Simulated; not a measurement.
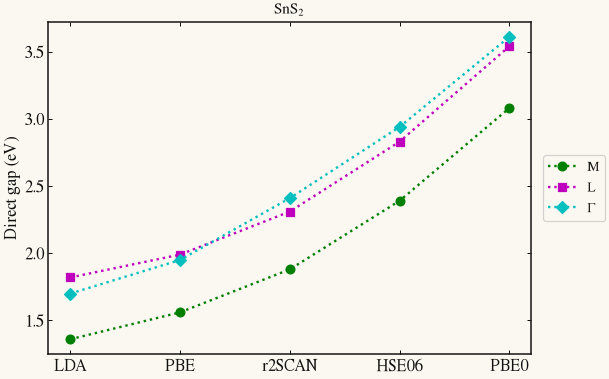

Direct gap at each named k point, by several methods on one cell of SnS₂, space group P6_3mc (No. 186), 6 atoms in the cell, relaxed with r2SCAN+rVV10; a = 3.661 Å, c = 11.940 Å (hexagonal axes). All runs are without spin-orbit coupling and carry no moments. The smallest gap is indirect or lies off these points.

Does HSE06 open these direct gaps by one amount over PBE?

The shifts are +0.83 eV at M, +0.84 eV at L and +0.99 eV at Γ, and at points that aren't plotted +0.92 eV (A), +1.00 eV (K) and +1.04 eV (H): over the named points that both runs hold, a spread of 0.21 eV on a mean of 0.94 eV, so one shift describes them only roughly.

How do the methods rank at M?

From low to high: LDA 1.36, PBE 1.56, r2SCAN 1.88, HSE06 2.39, PBE0 3.08 eV.

| method | program | M (eV) | L (eV) | Γ (eV) |
| --- | --- | --- | --- | --- |
| LDA | unnamed code | 1.36 | 1.82 | 1.70 |
| PBE | unnamed code | 1.56 | 1.99 | 1.95 |
| r2SCAN | unnamed code | 1.88 | 2.31 | 2.41 |
| HSE06 | unnamed code | 2.39 | 2.83 | 2.94 |
| PBE0 | unnamed code | 3.08 | 3.54 | 3.61 |

Settings. LDA: built-in PAW set, 12×12×2 k mesh, 420 eV cutoff, fixed occupations. PBE: built-in PAW set, 12×12×2 k mesh, 420 eV cutoff, Fermi-Dirac smearing of 0.02 eV. r2SCAN: built-in PAW set, 12×12×2 k mesh, 500 eV cutoff, fixed occupations. HSE06: built-in PAW set, 6×6×2 k mesh, 420 eV cutoff, fixed occupations. PBE0: built-in PAW set, 6×6×2 k mesh, 420 eV cutoff, fixed occupations.

These are five of the 7 methods that were run on this cell. Spin-orbit coupling is left out, which matters for Sn. The usual form of SnS2 is the layered CdI2 type. LDA, r2SCAN, HSE06 and PBE0: the PAW data sets were made with another functional. LDA, GGA and most meta-GGA functionals understate gaps. HSE06 and PBE0: the k mesh is thin for exact exchange. Over all k points computed the smallest gap is 1.08 eV in LDA, 1.28 eV in PBE, 1.59 eV in r2SCAN, 2.15 eV in HSE06 and 2.85 eV in PBE0, from the valence top at a point off the named ones to the conduction bottom at M.

Wall time of the runs with 6 atoms in the input: PBE single point, 7.6 s; LDA single point, 8.8 s; r2SCAN single point, 12 s; HSE06 single point, 2.1 min; PBE0 single point, 3.5 min. They ran on 4 threads of Arm Neoverse N1 or Arm Neoverse V1. Launch command of the longest: `dft run input.yaml --threads 4 --pin off --max-ram 7372MiB --backend cpu --events-out ev --progress --plain --runs-dir out`. The times give a sense of scale, and aren't a controlled comparison. The hosts were shared, and the program was a development build.
